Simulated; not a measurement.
**GaSb: single-point calculation (part 1 of 2)**

GaSb (interface cell, 24 atoms in the cell), computed with DFT PBE, scalar-relativistic, plane waves, PAW, no spin polarisation.

The structure derives from an entry of the Crystallography Open Database. It belongs to a series of runs on one base structure; here: antiphase boundary on (2 1 1), species swapped, relaxed, on a denser mesh. Figures and captions count atoms from 1; the log counts them from 0 in places.

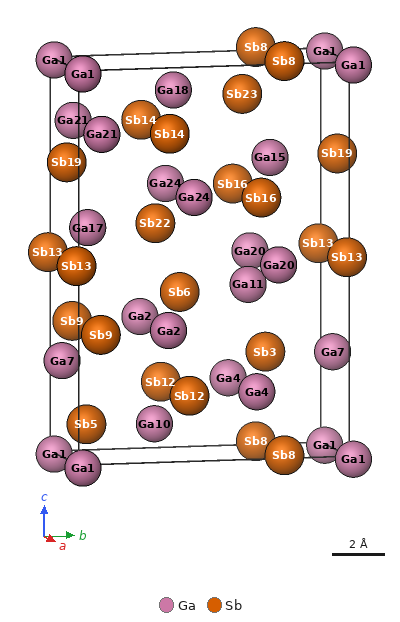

**Figure 1.** The input geometry (spheres-only view of the cell of the calculation, seen slightly off an axis; atoms are numbered from 1 in the order of the input).

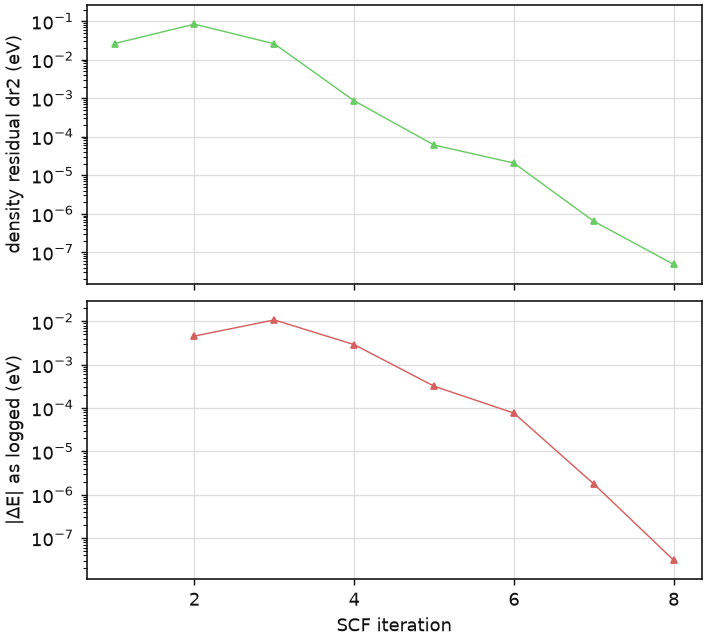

**Figure 2.** Convergence of the self-consistent field: density residual dr2 and size of the energy change against the SCF iteration. The residual comes down, with one marked jump up, by a factor of about 3, at step 2.

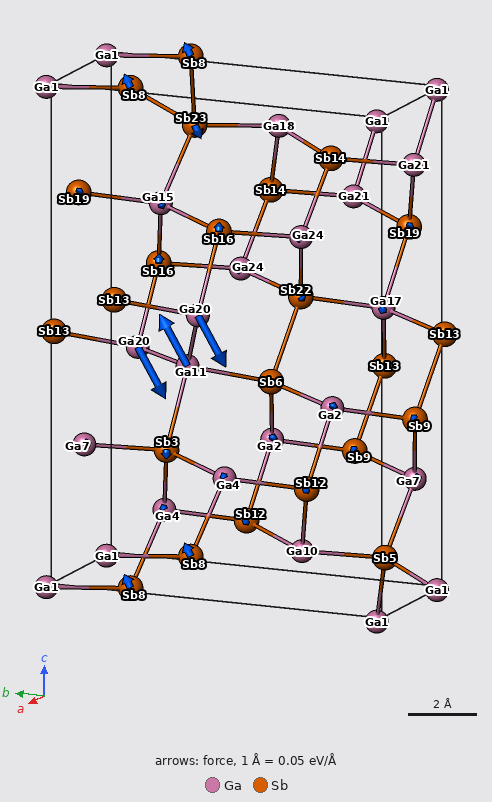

**Figure 3.** Forces on the atoms as blue arrows (ball-and-stick view of the cell of the calculation, seen at an oblique angle; atoms are numbered from 1 in the order of the input); the smallest are left out. The largest act on Ga11, Ga20 (0.09 eV/Å). The geometry is not a stationary point of this energy.

These pictures come from the run below.

The input:
```yaml
crystal:
  lattice:
    - [4.3938492981, 0.0, 0.0]
    - [0.0, 10.762688787, 0.0]
    - [0.0, 0.0, 15.3049850384]
  atoms:
    - { symbol: Ga, position: [0.0, 0.0146476013, -0.0080678652] }
    - { symbol: Ga, position: [1.0, 0.3312625189, 0.3339405949] }
    - { symbol: Sb, position: [0.5, 0.742138527, 0.2532924455] }
    - { symbol: Ga, position: [0.0, 0.6574533155, 0.1711599857] }
    - { symbol: Sb, position: [0.5, 0.0806735207, 0.0838466427] }
    - { symbol: Sb, position: [0.5, 0.4253645136, 0.4117827299] }
    - { symbol: Ga, position: [0.5, -0.0092471461, 0.2473857587] }
    - { symbol: Sb, position: [0.0, 0.7597571252, 0.00765198] }
    - { symbol: Sb, position: [0.0, 0.0811306357, 0.3284531025] }
    - { symbol: Ga, position: [0.5, 0.3319828863, 0.079586247] }
    - { symbol: Ga, position: [0.5, 0.6784197136, 0.4254087052] }
    - { symbol: Sb, position: [0.0, 0.4087987281, 0.1667215996] }
    - { symbol: Sb, position: [1.0, -0.0086978469, 0.5048839368] }
    - { symbol: Sb, position: [1.0, 0.3359931459, 0.8328200239] }
    - { symbol: Ga, position: [0.5, 0.7592133511, 0.745506681] }
    - { symbol: Sb, position: [1.0, 0.6745281396, 0.6633742212] }
    - { symbol: Ga, position: [0.5, 0.0854041477, 0.5827260718] }
    - { symbol: Ga, position: [0.5, 0.4020190654, 0.9247345319] }
    - { symbol: Sb, position: [0.5, 0.0078679385, 0.7499450671] }
    - { symbol: Ga, position: [0.0, 0.738246953, 0.4912579615] }
    - { symbol: Ga, position: [0.0, 0.0846837803, 0.8370804196] }
    - { symbol: Sb, position: [0.5, 0.335536031, 0.5882135641] }
    - { symbol: Sb, position: [0.5, 0.6569095415, 0.9090146867] }
    - { symbol: Ga, position: [1.0, 0.4259138127, 0.669280908] }
basis:
  ecutwfc: 420
kpoints:
  mp_grid: { grid: [12, 6, 6] }
hamiltonian:
  xc: pbe
scf:
  occupations: { method: gaussian, width: 0.1 }
output:
  forces: true
  stress: true
  eigenvalues: true
```

Run as:
```bash
dft run input.yaml --threads 4 --pin off --max-ram 11264MiB --backend cpu --events-out ev --progress --plain --runs-dir out
```

Output:
```
Engine: dft, x86_64-unknown-linux-gnu
Pseudopotentials: kind: paw
Pseudopotential: Ga, paw, valence charge 13, recommended cutoff 420 eV (normal), Ga.paw
Pseudopotential: Sb, paw, valence charge 15, recommended cutoff 420 eV (normal), Sb.paw
Functional definition: PBE
  parameter kappa = 0.804
  parameter beta = 0.06672455060314922
  exchange = pbe_x(kappa = kappa, mu = beta*pi^2/3)
  correlation = pbe_c(beta = beta)
Crystal: 24 atoms, lattice volume = 723.767 Å³
Basis set: ecut = 420 eV, 14191 PW (Γ), exchange–correlation on 60×144×216 points (8 copies of the dense FFT grid, shifted against one another)
Bands: 202, of which v1, the nominal top of the filled ones, is band 168 counted from 1 (167 counted from 0)
Symmetry: 4 space group operations
Space group: P21/m (ITA 11), of the structure as read, at distance tolerance 9.0e-5 Å
k-points: 140 of 432
Non-local potential: Ga, projectors of the file, l = 0: 2, l = 1: 2, l = 2: 3, l = 3: 1
Non-local potential: Sb, projectors of the file, l = 0: 2, l = 1: 2, l = 2: 2, l = 3: 2
PAW form: soft (Blöchl's): semilocal exchange-correlation on the pseudo side does not see the compensation charge
PAW one-centre angular grid: Ga, 590 points (default); XC on 64 Gauss nodes
PAW one-centre angular grid: Sb, 590 points (default); XC on 64 Gauss nodes
Initial density: superposition of atomic densities (neutral atoms: chi_scale 0, normalization atom), corrected by the library's trained network
Initial wavefunctions: pseudopotential atomic-orbital guess
Functional: x = pbe(κ = 0.804, μ = 0.2195149727645171), c = pbe(β = 0.06672455060314922)
SCF iter   1: F=—  HF=-123212.762585 eV  |F-HF|=—  |Δ(HF+E_count)|=         —  Δρ=1.32e-3  dr2=2.63e-2  ethr=1.77e-3  ⟨swp⟩=6.2  Hψ=105745  notcnv=0  defer=213
preconditioner: auto → LDOS  [metal: Δε(μ)=0.013 eV  Ē_g=13.364 eV  σ=0.100 eV  W_gap=0.07  n_scr=168 (ndim 8)  ℏωp=20.3 eV  f_vac=0.099  D(μ)=1.19/eV (n_scr^D=2)  β→1.0]
SCF iter   2: F=—  HF=-123212.758008 eV  |F-HF|=—  |Δ(HF+E_count)|=   4.58e-3  Δρ=1.36e-3  dr2=8.37e-2  ethr=7.83e-6  ⟨swp⟩=2.1  Hψ=56215  notcnv=0  defer=518
SCF iter   3: F=—  HF=-123212.747218 eV  |F-HF|=—  |Δ(HF+E_count)|=   1.08e-2  Δρ=4.92e-4  dr2=2.59e-2  ethr=7.83e-6  ⟨swp⟩=2.0  Hψ=48166  notcnv=0  defer=518
SCF iter   4: F=—  HF=-123212.744311 eV  |F-HF|=—  |Δ(HF+E_count)|=   2.91e-3  Δρ=2.24e-4  dr2=8.57e-4  ethr=7.72e-6  ⟨swp⟩=2.0  Hψ=28318  notcnv=0  defer=518
SCF iter   5: F=—  HF=-123212.743992 eV  |F-HF|=—  |Δ(HF+E_count)|=   3.19e-4  Δρ=4.86e-5  dr2=6.09e-5  ethr=2.55e-7  ⟨swp⟩=2.0  Hψ=48123  notcnv=0  defer=518
SCF iter   6: F=—  HF=-123212.744069 eV  |F-HF|=—  |Δ(HF+E_count)|=   7.63e-5  Δρ=2.40e-5  dr2=2.07e-5  ethr=1.81e-8  ⟨swp⟩=2.0  Hψ=51824  notcnv=0  defer=448
SCF iter   7: F=—  HF=-123212.744067 eV  |F-HF|=—  |Δ(HF+E_count)|=   1.77e-6  Δρ=6.57e-6  dr2=6.38e-7  ethr=6.17e-9  ⟨swp⟩=2.0  Hψ=29496  notcnv=0  defer=448
SCF iter   8: F=-123212.744067 eV  HF=-123212.744067 eV  |F-HF|=2.76e-8  |Δ(HF+E_count)|=   3.08e-8  Δρ=2.09e-6  dr2=4.85e-8  ethr=2.98e-11  ⟨swp⟩=10.2  Hψ=161949  notcnv=0
SCF 1 converged in 8 iterations: F = -123212.744067 eV  dr2 = 4.85e-8
  greatest PAW one-centre occupation: 0.996 electrons in one spin orbital (limit 2), on the Sb atom at site 22 (counted from 0), in its partial waves of l = 2
SCF converged after 8 iterations
Free energy (F): -123212.744067 eV
Harris-Foulkes:  -123212.744067 eV  (|F-HF|=2.76e-8)
Internal energy: -123212.738270 eV  (E = F + TS)
E sigma→0 (E₀):  -123212.741169 eV
Entropy (-TS):   -0.005797 eV (-0.242 meV/atom)
Fermi energy:    7.424317 eV
--- Per-component energies (eV) ---
  E_band       = -3314.414752
  E_kinetic    = 3862.242690
  E_local      = -47793.119861  (includes V_loc(G=0)·N_el)
  E_nonlocal   = 9435.435907
  E_hartree    = 21941.187323
  E_xc         = -2483.659669
  E_vxc        = -1840.947395  (∫ρ·V_xc dr)
  E_paw        = -78764.617368  (= ΣΔE_a)
  E_vpaw       = -10860.396658  (= ΣTr[D̂ρ^β])
  E_aug_tail   = -0.001402  (compensation charges beyond the density's cutoff)
  E_ewald      = -29410.205890
  E_smearing   = -0.005797  (= −TS)
  E_closure    = 0.000000  (closes the sum)
  Σ components = -123212.744067   (vs F -123212.744067, Δ=0.00e0)
--- Forces (eV/Å), atoms counted from 1 ---
  atom   1  Ga     0.00000000    -0.00042426    -0.00347846
  atom   2  Ga     0.00000000    -0.00441612     0.01012115
  atom   3  Sb     0.00000000     0.00061513    -0.01494054
  atom   4  Ga     0.00000000     0.00465510     0.00903072
  atom   5  Sb     0.00000000     0.00170225    -0.00193744
  atom   6  Sb     0.00000000     0.00080294    -0.00508202
  atom   7  Ga     0.00000000    -0.01207614     0.00421534
  atom   8  Sb     0.00000000     0.01073306     0.02090074
  atom   9  Sb     0.00000000     0.00608719     0.00738420
  atom  10  Ga     0.00000000    -0.00023169     0.00555267
  atom  11  Ga     0.00000000     0.04609880     0.07599066
  atom  12  Sb     0.00000000     0.00500626    -0.00728231
  atom  13  Sb     0.00000000    -0.00080294     0.00508202
  atom  14  Sb     0.00000000    -0.00170225     0.00193744
  atom  15  Ga     0.00000000    -0.00465510    -0.00903072
  atom  16  Sb     0.00000000    -0.00061513     0.01494054
  atom  17  Ga     0.00000000     0.00441612    -0.01012115
  atom  18  Ga     0.00000000     0.00042426     0.00347846
  atom  19  Sb     0.00000000    -0.00500626     0.00728231
  atom  20  Ga     0.00000000    -0.04609880    -0.07599066
  atom  21  Ga     0.00000000     0.00023169    -0.00555267
  atom  22  Sb     0.00000000    -0.00608719    -0.00738420
  atom  23  Sb     0.00000000    -0.01073306    -0.02090074
  atom  24  Ga     0.00000000     0.01207614    -0.00421534
  max |Σ_I F_I| component: 1.56e-17 eV/Å
--- Stress (GPa, compression-positive) ---
        0.257082       0.000000       0.000000
        0.000000       0.401319      -0.020314
        0.000000      -0.020314      -0.042077
  P = ⅓ Tr σ = 0.2054 GPa (2.054 kbar)
--- Band table (eV; the first three rows and the last of 140) ---
```

The PBE single point behind this (24 atoms in its input) needed 8.7 min (wall time) on 4 threads of Intel Xeon at 2.7 GHz, with a peak memory of 9.5 GiB. The host was shared, so the time is rough. The program was a development build.
